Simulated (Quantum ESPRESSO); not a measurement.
# Electronic-structure run of SbAs (part 1 of 2)

SbAs (2 atoms in the cell), computed with Kohn-Sham DFT of a periodic cell, PBE, PseudoDojo 0.4.1 SR PBE standard, no spin polarisation (Quantum ESPRESSO 7.5).

The structure derives from a Materials Project entry.

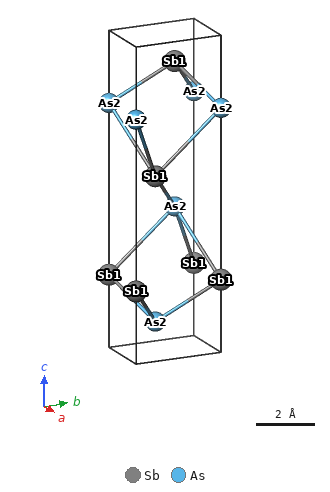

**Figure 1.** The structure as given in the input (ball-and-stick view of the cell 3 times as large as that of the calculation, set on its symmetry axes, seen slightly off an axis; atoms are numbered from 1 in the order of the input).

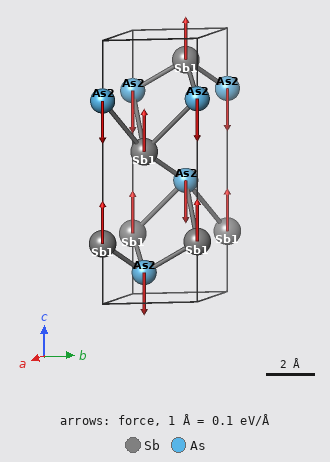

**Figure 2.** Forces on the atoms as red arrows (ball-and-stick view of the cell 3 times as large as that of the calculation, set on its symmetry axes, seen slightly off an axis; atoms are numbered from 1 in the order of the input). The largest act on Sb1 (0.18 eV/Å); As2 (0.18 eV/Å). The geometry is not a stationary point of this energy.

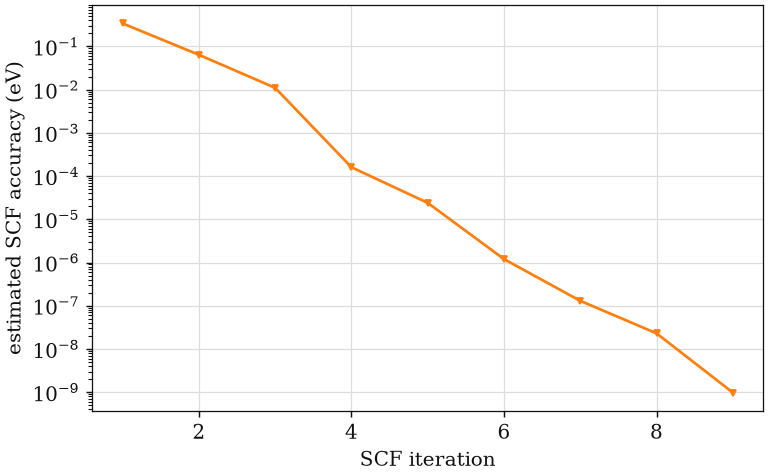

**Figure 3.** Convergence of the self-consistent field: estimated SCF accuracy against the iteration. The field takes 9 iterations in all.

The input that produced these results follows, with the program's output.

Input file:
```
&CONTROL
  calculation = 'scf'
  prefix = 'pwscf'
  outdir = './tmp'
  pseudo_dir = './pseudo'
  tprnfor = .true.
  tstress = .true.
  disk_io = 'low'
/
&SYSTEM
  ibrav = 0
  A = 4.39571482
  nat = 2
  ntyp = 2
  ecutwfc = 84
  nbnd = 22
  occupations = 'smearing'
  smearing = 'fd'
  degauss = 0.00367493
/
&ELECTRONS
  conv_thr = 4d-10
  electron_maxstep = 120
  mixing_beta = 0.5
/
ATOMIC_SPECIES
Sb   121.7600 Sb.upf
As    74.9216 As.upf
CELL_PARAMETERS alat
   0.4624308458    0.2669845733    0.8455039629
  -0.4624308458    0.2669845733    0.8455039629
   0.0000000000   -0.5339691465    0.8455039629
ATOMIC_POSITIONS alat
Sb     0.0000000000    0.0000000000    1.9554010480
As     0.0000000000    0.0000000000    0.5811159137
K_POINTS automatic
8 8 8 0 0 0
```

File bands.in:
```
&CONTROL
  calculation = 'bands'
  prefix = 'pwscf'
  outdir = './tmp'
  pseudo_dir = './pseudo'
  disk_io = 'low'
  verbosity = 'high'
/
&SYSTEM
  ibrav = 0
  A = 4.39571482
  nat = 2
  ntyp = 2
  ecutwfc = 84
  nbnd = 22
  occupations = 'smearing'
  smearing = 'fd'
  degauss = 0.00367493
/
&ELECTRONS
  conv_thr = 1d-08
  electron_maxstep = 120
  mixing_beta = 0.5
  diago_full_acc = .true.
/
ATOMIC_SPECIES
Sb   121.7600 Sb.upf
As    74.9216 As.upf
CELL_PARAMETERS alat
   0.4624308458    0.2669845733    0.8455039629
  -0.4624308458    0.2669845733    0.8455039629
   0.0000000000   -0.5339691465    0.8455039629
ATOMIC_POSITIONS alat
Sb     0.0000000000    0.0000000000    1.9554010480
As     0.0000000000    0.0000000000    0.5811159137
K_POINTS crystal
60
 0.0000000000  0.0000000000  0.0000000000 1
 0.0625000000  0.0000000000  0.0000000000 1
 0.1250000000  0.0000000000  0.0000000000 1
 0.1875000000  0.0000000000  0.0000000000 1
 0.2500000000  0.0000000000  0.0000000000 1
 0.3125000000  0.0000000000  0.0000000000 1
 0.3750000000  0.0000000000  0.0000000000 1
 0.4375000000  0.0000000000  0.0000000000 1
 0.5000000000  0.0000000000  0.0000000000 1
 0.5000000000  0.0388567260 -0.0388567260 1
 0.5000000000  0.0777134519 -0.0777134519 1
 0.5000000000  0.1165701779 -0.1165701779 1
 0.5000000000  0.1554269039 -0.1554269039 1
 0.5000000000  0.1942836299 -0.1942836299 1
 0.5000000000  0.2331403558 -0.2331403558 1
 0.7668596442  0.5000000000  0.2331403558 1
 0.7287368379  0.5000000000  0.2712631621 1
 0.6906140316  0.5000000000  0.3093859684 1
 0.6524912252  0.5000000000  0.3475087748 1
 0.6143684189  0.5000000000  0.3856315811 1
 0.5762456126  0.5000000000  0.4237543874 1
 0.5381228063  0.5000000000  0.4618771937 1
 0.5000000000  0.5000000000  0.5000000000 1
 0.4285714286  0.4285714286  0.4285714286 1
 0.3571428571  0.3571428571  0.3571428571 1
 0.2857142857  0.2857142857  0.2857142857 1
 0.2142857143  0.2142857143  0.2142857143 1
 0.1428571429  0.1428571429  0.1428571429 1
 0.0714285714  0.0714285714  0.0714285714 1
 0.0000000000  0.0000000000  0.0000000000 1
 0.0366570178  0.0000000000 -0.0366570178 1
 0.0733140356  0.0000000000 -0.0733140356 1
 0.1099710534  0.0000000000 -0.1099710534 1
 0.1466280712  0.0000000000 -0.1466280712 1
 0.1832850890  0.0000000000 -0.1832850890 1
 0.2199421067  0.0000000000 -0.2199421067 1
 0.2565991245  0.0000000000 -0.2565991245 1
 0.2932561423  0.0000000000 -0.2932561423 1
 0.3299131601  0.0000000000 -0.3299131601 1
 0.3665701779  0.0000000000 -0.3665701779 1
 0.6334298221  0.3665701779  0.0000000000 1
 0.5889532147  0.4110467853  0.0000000000 1
 0.5444766074  0.4555233926  0.0000000000 1
 0.5000000000  0.5000000000  0.0000000000 1
 0.5667149110  0.5667149110  0.1165701779 1
 0.6334298221  0.6334298221  0.2331403558 1
 0.6143684189  0.6143684189  0.2712631621 1
 0.5953070158  0.5953070158  0.3093859684 1
 0.5762456126  0.5762456126  0.3475087748 1
 0.5571842095  0.5571842095  0.3856315811 1
 0.5381228063  0.5381228063  0.4237543874 1
 0.5190614032  0.5190614032  0.4618771937 1
 0.5000000000  0.5000000000  0.5000000000 1
 0.5000000000  0.0000000000  0.0000000000 1
 0.5444766074  0.0610950297  0.0610950297 1
 0.5889532147  0.1221900593  0.1221900593 1
 0.6334298221  0.1832850890  0.1832850890 1
 0.6779064294  0.2443801186  0.2443801186 1
 0.7223830368  0.3054751483  0.3054751483 1
 0.7668596442  0.3665701779  0.3665701779 1
```

Launch command:
```bash
OMP_NUM_THREADS=1 pw.x -in pw.in > pw.out
OMP_NUM_THREADS=1 pw.x -in bands.in > bands.out
```

What the program printed:
```
This program is part of the open-source Quantum ESPRESSO suite
     for quantum simulation of materials; please cite
         "P. Giannozzi et al., J. Phys.:Condens. Matter 21 395502 (2009);
         "P. Giannozzi et al., J. Phys.:Condens. Matter 29 465901 (2017);
         "P. Giannozzi et al., J. Chem. Phys. 152 154105 (2020);
          URL
     in publications or presentations arising from this work. More details at

     Message from routine setup:
     using ibrav=0 with symmetry is DISCOURAGED, use correct ibrav instead

     G-vector sticks info
     --------------------
     sticks:   dense  smooth     PW     G-vecs:    dense   smooth      PW
     Sum        1517    1517    455                37307    37307    6119

     Using Slab Decomposition

     bravais-lattice index     =            0
     lattice parameter (alat)  =       8.3067  a.u.
     unit-cell volume          =     358.9922 (a.u.)^3
     number of atoms/cell      =            2
     number of atomic types    =            2
     number of electrons       =        30.00
     number of Kohn-Sham states=           22
     kinetic-energy cutoff     =      84.0000  Ry
     charge density cutoff     =     336.0000  Ry
     scf convergence threshold =      4.0E-10
     mixing beta               =       0.5000
     number of iterations used =            8  plain     mixing
     Exchange-correlation= PBE
                           (   1   4   3   4   0   0   0)

     celldm(1)=   8.306697  celldm(2)=   0.000000  celldm(3)=   0.000000
     celldm(4)=   0.000000  celldm(5)=   0.000000  celldm(6)=   0.000000

     crystal axes: (cart. coord. in units of alat)
               a(1) = (   0.462431   0.266985   0.845504 )
               a(2) = (  -0.462431   0.266985   0.845504 )
               a(3) = (   0.000000  -0.533969   0.845504 )

     reciprocal axes: (cart. coord. in units 2 pi/alat)
               b(1) = (  1.081243  0.624256  0.394242 )
               b(2) = ( -1.081243  0.624256  0.394242 )
               b(3) = (  0.000000 -1.248512  0.394242 )

     PseudoPot. # 1 for Sb read from file:
     Sb.upf
     Pseudo is Norm-conserving + core correction, Zval = 15.0
     Generated using ONCVPSP code by D. R. Hamann
     Using radial grid of 1434 points,  6 beta functions with:
                l(1) =   0
                l(2) =   0
                l(3) =   1
                l(4) =   1
                l(5) =   2
                l(6) =   2

     PseudoPot. # 2 for As read from file:
     As.upf
     Pseudo is Norm-conserving + core correction, Zval = 15.0
     Generated using ONCVPSP code by D. R. Hamann
     Using radial grid of 1358 points,  6 beta functions with:
                l(1) =   0
                l(2) =   0
                l(3) =   1
                l(4) =   1
                l(5) =   2
                l(6) =   2

     atomic species   valence    mass     pseudopotential
     Sb               15.00   121.76000     Sb( 1.00)
     As               15.00    74.92160     As( 1.00)

      6 Sym. Ops. (no inversion) found

   Cartesian axes

     site n.     atom                  positions (alat units)
         1        Sb     tau(   1) = (   0.0000000   0.0000000   1.9554010  )
         2        As     tau(   2) = (   0.0000000   0.0000000   0.5811159  )

     number of k points=    65  Fermi-Dirac smearing, width (Ry)=  0.0037
                       cart. coord. in units 2pi/alat
        k(    1) = (   0.0000000   0.0000000   0.0000000), wk =   0.0039062
        k(    2) = (   0.0000000  -0.1560639   0.0492803), wk =   0.0234375
        k(    3) = (   0.0000000  -0.3121279   0.0985605), wk =   0.0234375
        k(    4) = (   0.0000000  -0.4681918   0.1478408), wk =   0.0234375
        k(    5) = (   0.0000000   0.6242558  -0.1971211), wk =   0.0117188
        k(    6) = (  -0.1351553  -0.0780320   0.0985605), wk =   0.0234375
        k(    7) = (  -0.1351553  -0.2340959   0.1478408), wk =   0.0468750
        k(    8) = (  -0.1351553  -0.3901599   0.1971211), wk =   0.0468750
        k(    9) = (  -0.1351553   0.7022878  -0.1478408), wk =   0.0468750
        k(   10) = (  -0.1351553   0.5462238  -0.0985605), wk =   0.0468750
        k(   11) = (  -0.1351553   0.3901599  -0.0492803), wk =   0.0468750
        k(   12) = (  -0.1351553   0.2340959  -0.0000000), wk =   0.0234375
        k(   13) = (  -0.2703107  -0.1560639   0.1971211), wk =   0.0234375
        k(   14) = (  -0.2703107  -0.3121279   0.2464014), wk =   0.0468750
        k(   15) = (  -0.2703107   0.7803197  -0.0985605), wk =   0.0468750
        k(   16) = (  -0.2703107   0.6242558  -0.0492803), wk =   0.0468750
        k(   17) = (  -0.2703107   0.4681918  -0.0000000), wk =   0.0234375
        k(   18) = (  -0.4054660  -0.2340959   0.2956816), wk =   0.0234375
        k(   19) = (  -0.4054660   0.8583517  -0.0492803), wk =   0.0468750
        k(   20) = (  -0.4054660   0.7022878  -0.0000000), wk =   0.0234375
        k(   21) = (   0.5406214   0.3121279  -0.3942422), wk =   0.0117188
        k(   22) = (   0.0000000   0.0000000   0.1478408), wk =   0.0078125
        k(   23) = (   0.0000000  -0.1560639   0.1971211), wk =   0.0234375
        k(   24) = (   0.0000000  -0.3121279   0.2464014), wk =   0.0234375
        k(   25) = (   0.0000000   0.7803197  -0.0985605), wk =   0.0234375
        k(   26) = (   0.0000000   0.6242558  -0.0492803), wk =   0.0234375
        k(   27) = (   0.0000000   0.4681918  -0.0000000), wk =   0.0234375
        k(   28) = (   0.0000000   0.3121279   0.0492803), wk =   0.0234375
        k(   29) = (  -0.1351553  -0.0780320   0.2464014), wk =   0.0234375
        k(   30) = (  -0.1351553  -0.2340959   0.2956816), wk =   0.0468750
        k(   31) = (  -0.1351553   0.8583517  -0.0492803), wk =   0.0468750
        k(   32) = (  -0.1351553   0.7022878  -0.0000000), wk =   0.0468750
        k(   33) = (  -0.1351553   0.5462238   0.0492803), wk =   0.0468750
        k(   34) = (  -0.1351553   0.3901599   0.0985605), wk =   0.0468750
        k(   35) = (  -0.2703107  -0.1560639   0.3449619), wk =   0.0234375
        k(   36) = (  -0.2703107   0.9363837  -0.0000000), wk =   0.0468750
        k(   37) = (  -0.2703107   0.7803197   0.0492803), wk =   0.0468750
        k(   38) = (  -0.2703107   0.6242558   0.0985605), wk =   0.0468750
        k(   39) = (  -0.2703107   0.4681918   0.1478408), wk =   0.0468750
        k(   40) = (   0.6757767   0.3901599  -0.3449619), wk =   0.0234375
        k(   41) = (   0.6757767   0.2340959  -0.2956816), wk =   0.0468750
        k(   42) = (   0.6757767   0.0780320  -0.2464014), wk =   0.0468750
        k(   43) = (   0.6757767  -0.0780320  -0.1971211), wk =   0.0234375
        k(   44) = (   0.5406214   0.3121279  -0.2464014), wk =   0.0234375
        k(   45) = (   0.5406214   0.1560639  -0.1971211), wk =   0.0468750
        k(   46) = (   0.4054660   0.2340959  -0.1478408), wk =   0.0234375
        k(   47) = (   0.0000000   0.0000000   0.2956816), wk =   0.0078125
        k(   48) = (   0.0000000  -0.1560639   0.3449619), wk =   0.0234375
        k(   49) = (   0.0000000   0.9363837  -0.0000000), wk =   0.0234375
        k(   50) = (   0.0000000   0.7803197   0.0492803), wk =   0.0234375
        k(   51) = (   0.0000000   0.6242558   0.0985605), wk =   0.0234375
        k(   52) = (  -0.1351553  -0.0780320   0.3942422), wk =   0.0234375
        k(   53) = (  -0.1351553   1.0144157   0.0492803), wk =   0.0468750
        k(   54) = (  -0.1351553   0.8583517   0.0985605), wk =   0.0468750
        k(   55) = (  -0.1351553   0.7022878   0.1478408), wk =   0.0468750
        k(   56) = (   0.8109321   0.4681918  -0.2956816), wk =   0.0234375
        k(   57) = (   0.8109321   0.3121279  -0.2464014), wk =   0.0468750
        k(   58) = (   0.8109321   0.1560639  -0.1971211), wk =   0.0234375
        k(   59) = (   0.6757767   0.3901599  -0.1971211), wk =   0.0234375
        k(   60) = (   0.0000000   0.0000000   0.4435225), wk =   0.0078125
        k(   61) = (   0.0000000   1.0924476   0.0985605), wk =   0.0234375
        k(   62) = (   0.0000000   0.9363837   0.1478408), wk =   0.0234375
        k(   63) = (   0.9460874   0.5462238  -0.2464014), wk =   0.0234375
        k(   64) = (   0.9460874   0.3901599  -0.1971211), wk =   0.0234375
        k(   65) = (   0.0000000   0.0000000  -0.5913633), wk =   0.0039062

     Dense  grid:    37307 G-vectors     FFT dimensions: (  50,  50,  50)

     Initial potential from superposition of free atoms

     starting charge      29.9992, renormalised to      30.0000
     Starting wfcs are   18 randomized atomic wfcs +    4 random wfcs

     Self-consistent Calculation

     iteration #  1     ecut=    84.00 Ry     beta= 0.50
     Davidson diagonalization with overlap
     ethr =  1.00E-02,  avg # of iterations =  5.8

     Threshold (ethr) on eigenvalues was too large:
     Diagonalizing with lowered threshold

     Davidson diagonalization with overlap
     ethr =  8.37E-05,  avg # of iterations =  5.2

     total energy              =    -394.03958523 Ry
     estimated scf accuracy    <       0.02487816 Ry

     iteration #  2     ecut=    84.00 Ry     beta= 0.50
     Davidson diagonalization with overlap
     ethr =  8.29E-05,  avg # of iterations =  2.0

     total energy              =    -394.04392895 Ry
     estimated scf accuracy    <       0.00473088 Ry

     iteration #  3     ecut=    84.00 Ry     beta= 0.50
     Davidson diagonalization with overlap
     ethr =  1.58E-05,  avg # of iterations =  2.6

     total energy              =    -394.04466076 Ry
     estimated scf accuracy    <       0.00079165 Ry

     iteration #  4     ecut=    84.00 Ry     beta= 0.50
     Davidson diagonalization with overlap
     ethr =  2.64E-06,  avg # of iterations =  3.6

     total energy              =    -394.04470897 Ry
     estimated scf accuracy    <       0.00001209 Ry

     iteration #  5     ecut=    84.00 Ry     beta= 0.50
     Davidson diagonalization with overlap
     c_bands:  1 eigenvalues not converged
     c_bands:  1 eigenvalues not converged
     c_bands:  1 eigenvalues not converged
     c_bands:  1 eigenvalues not converged
     c_bands:  1 eigenvalues not converged
     ethr =  4.03E-08,  avg # of iterations =  8.4

     total energy              =    -394.04473111 Ry
     estimated scf accuracy    <       0.00000179 Ry

     iteration #  6     ecut=    84.00 Ry     beta= 0.50
     Davidson diagonalization with overlap
     ethr =  5.98E-09,  avg # of iterations =  2.1

     total energy              =    -394.04473137 Ry
     estimated scf accuracy    <       0.00000009 Ry

     iteration #  7     ecut=    84.00 Ry     beta= 0.50
     Davidson diagonalization with overlap
     ethr =  2.91E-10,  avg # of iterations =  2.7

     total energy              =    -394.04473139 Ry
     estimated scf accuracy    <          9.9E-09 Ry

     iteration #  8     ecut=    84.00 Ry     beta= 0.50
     Davidson diagonalization with overlap
     ethr =  3.30E-11,  avg # of iterations =  4.0

     total energy              =    -394.04473140 Ry
     estimated scf accuracy    <          1.7E-09 Ry

     iteration #  9     ecut=    84.00 Ry     beta= 0.50
     Davidson diagonalization with overlap
     ethr =  5.56E-12,  avg # of iterations =  2.1

     End of self-consistent calculation

          k = 0.0000 0.0000 0.0000 (  4695 PWs)   bands (ev):

   -25.7332 -25.7332 -25.7149 -25.7149 -25.7073 -19.1717 -19.1717 -19.1416
   -19.1416 -19.1360  -3.3155   4.7416   8.0218   8.4679   8.4679  12.1616
    13.1256  13.1256  16.3746  16.3746  16.5675  17.9957

          k = 0.0000-0.1561 0.0493 (  4664 PWs)   bands (ev):

   -25.7332 -25.7331 -25.7149 -25.7149 -25.7073 -19.1719 -19.1704 -19.1421
   -19.1420 -19.1351  -3.1366   4.1434   8.0595   8.3740   8.5260  12.2349
    12.7011  12.8530  15.5713  16.1029  16.3923  19.1594

          k = 0.0000-0.3121 0.0986 (  4669 PWs)   bands (ev):

   -25.7331 -25.7326 -25.7149 -25.7148 -25.7070 -19.1727 -19.1673 -19.1434
   -19.1429 -19.1330  -2.6114   2.8002   7.9347   8.1787   8.9326  11.5129
    11.9886  12.1827  15.7803  16.4011  17.2846  21.2152

          k = 0.0000-0.4682 0.1478 (  4652 PWs)   bands (ev):

   -25.7329 -25.7322 -25.7148 -25.7148 -25.7068 -19.1736 -19.1643 -19.1446
   -19.1438 -19.1308  -1.8002   1.3247   7.9129   8.0184   9.4007  10.6479
    11.1204  11.5923  16.7992  18.1181  19.0116  20.8127

          k = 0.0000 0.6243-0.1971 (  4640 PWs)   bands (ev):

   -25.7329 -25.7320 -25.7148 -25.7147 -25.7067 -19.1740 -19.1630 -19.1450
   -19.1442 -19.1299  -1.1517   0.4304   7.9443   7.9605   9.8195  10.0819
    10.7370  11.3701  18.1708  18.8349  20.3684  20.8661

          k =-0.1352-0.0780 0.0986 (  4661 PWs)   bands (ev):

   -25.7332 -25.7331 -25.7149 -25.7149 -25.7072 -19.1721 -19.1703 -19.1426
   -19.1414 -19.1350  -3.0958   4.0410   7.6810   8.0950   9.2206  11.6768
    12.5603  13.4442  15.5371  16.4603  16.9548  18.6155

          k =-0.1352-0.2341 0.1478 (  4650 PWs)   bands (ev):
```

Time and hardware: the PBE band structure behind this (2 atoms in its input) took 4.3 min (wall time) on one thread of Arm Neoverse V1. The host was shared with other jobs.
